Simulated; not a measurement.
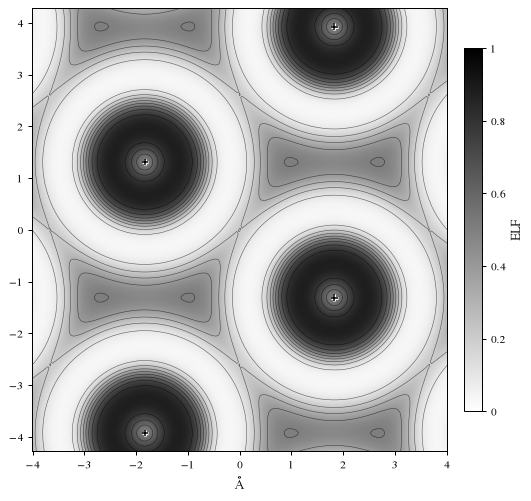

The electron localisation function on a plane through atoms (crosses mark nuclei in the plane).

All numbers below come from an electronic-structure code, DFT, PBEsol, PAW with the program's default frozen-core files, scalar-relativistic.

Candidates:
A. GaN, a = 2.85 Å, b = 2.85 Å, c = 6.76 Å, α = 90.00°, β = 90.00°, γ = 120.00°. Space group R-3m; changed on purpose from its base cell (equal xy, yz and zx shear strains of -2 %, PAW files); computed pressure about 59 GPa in this cell.
B. K, a = 7.33 Å, b = 7.33 Å, c = 4.63 Å, α = 90.00°, β = 90.00°, γ = 120.00°. Space group R-3m; changed on purpose from its base cell (equal xy, yz and zx shear strains of +2 %, PAW files); computed without spin polarisation.
C. ZrN, a = 3.23 Å, b = 3.23 Å, c = 4.43 Å, α = 90.00°, β = 90.00°, γ = 90.00°. Space group I4/mmm; changed on purpose from its base cell (zz strain of -3 %, PAW files); computed pressure about 6 GPa in this cell; computed without spin polarisation.

### Which candidate gave the map?

Candidate B: K on the (011̄) plane of the conventional cell, which holds K. K–K (4.50 Å): the ELF is about 0.20 at the midpoint; no shared electron pair shows on this line.

Cost: 3 timed runs behind this took 3.1 to 4.5 s of wall time each, on one thread of Arm Neoverse V2. Launch command: `dft run input.yaml --threads 1 --pin off --max-ram 3072MiB --backend cpu --events-out ev --progress --plain --runs-dir out`. The hosts were shared, so the times are rough. The program was a development build.
